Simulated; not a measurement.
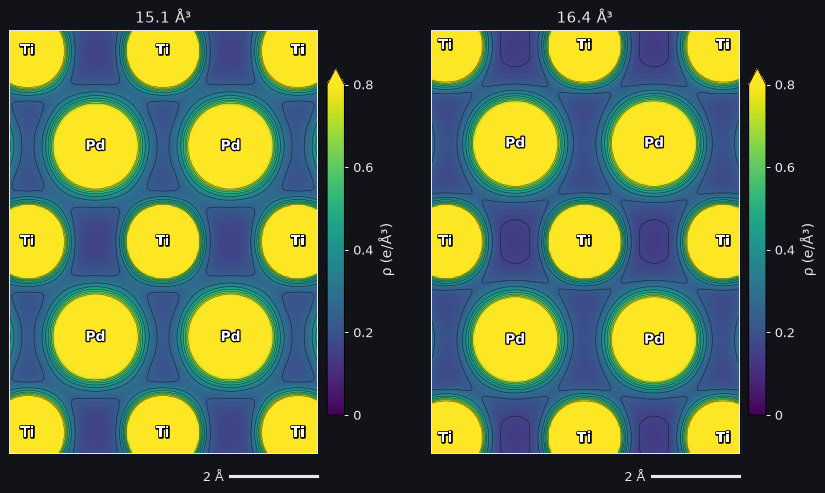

TiPd. The valence pseudo-density of cells scaled evenly to different volumes (given per atom above each panel), on the (11̄0) plane of each (indices in the axes of the cell below), at one length scale and on one colour scale.

Computed without spin polarisation.

Theory: DFT, PBEsol, PAW with the program's default frozen-core files, scalar-relativistic.

In a PAW calculation such maps are meaningful between the atoms, not at the nuclei.

The largest cell:

```yaml
crystal:
  lattice:
    - [3.20106, 0.00000, 0.00000]
    - [0.00000, 3.20106, 0.00000]
    - [0.00000, 0.00000, 3.20106]
  atoms:
    - { symbol: Ti, position: [0.50000, 0.50000, 0.50000] }
    - { symbol: Pd, position: [0.00000, 0.00000, 0.00000] }
```

| volume (Å³/atom) | Ti–Pd contact in the plane (Å) | ρ at its midpoint (e/Å³) | pressure (GPa) | 
| --- | --- | --- | --- |
| 15.11 | 2.698 | 0.296 | 3.1 | 
| 15.76 | 2.735 | ? | ? | 
| 16.40 | 2.772 | 0.263 | −9.4 | 

What values belong in the row with question marks?

Over the known rows ln ρ falls by 1.60 per Å of Ti–Pd distance (the line through the two), which gives 0.279 e/Å³ at 2.735 Å; the calculation gives 0.279 e/Å³. For the pressure, a straight line in volume between the neighbouring rows gives −3.2 GPa; the calculation gives −3.9, lower because pressure rises ever faster on compression.

Cost: 3 timed runs behind this (inputs of 2 atoms) took 3.8 to 4 s of wall time each, on one thread of Intel Xeon Platinum 8488C (Sapphire Rapids). Launch command: `dft run input.yaml --threads 1 --pin off --max-ram 3072MiB --backend cpu --events-out ev --progress --plain --runs-dir out`. The hosts were shared with other jobs. The program was a development build.
